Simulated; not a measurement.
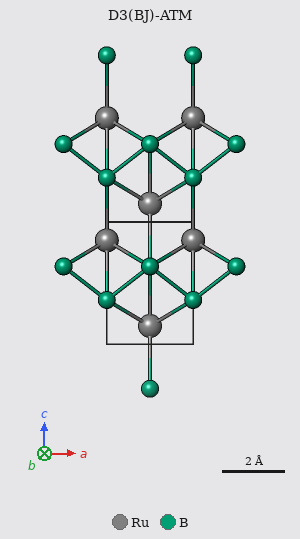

A crystal of B2Ru (set up in Pmmn), relaxed (cell and atoms) with several dispersion corrections. The picture shows the result with D3(BJ)-ATM. A ball-and-stick model of the cell of the calculation, repeated 1 × 1 × 2 with one cell outlined, seen along the b axis.

Computed with an electronic-structure code: PBEsol, built-in PAW. (plane-wave cutoff 420 eV; k-point mesh 9 × 6 × 7; occupations fermi-dirac; smearing width 0.05 eV; no spin polarisation; cell and atoms relaxed; force threshold 0.01 eV/Å)

```csv
dispersion correction,volume (Å³/atom),a (Å),b (Å),c (Å)
D3(BJ)-ATM,8.714,2.833,4.602,4.011
D3(BJ),8.674,2.827,4.595,4.006
D4,?,?,?,?
none,8.839,2.850,4.623,4.025
```

Q: One row is withheld. What does the calculation give there?

A: With D4 the volume falls between D3(BJ)-ATM (8.714) and none (8.839). The calculation gives 8.726 Å³/atom (a = 2.836 Å, b = 4.605 Å, c = 4.009 Å). In order of volume: D3(BJ) < D3(BJ)-ATM < D4 < none; the spread is 1.9 %.

Time and hardware: 4 timed runs behind this (inputs of 6 atoms) took 97 s to 2.1 min of wall time each, on 2 threads of Intel Xeon at 2.5 GHz (Skylake/Cascade Lake). The hosts were shared with other jobs. The program was a development build.
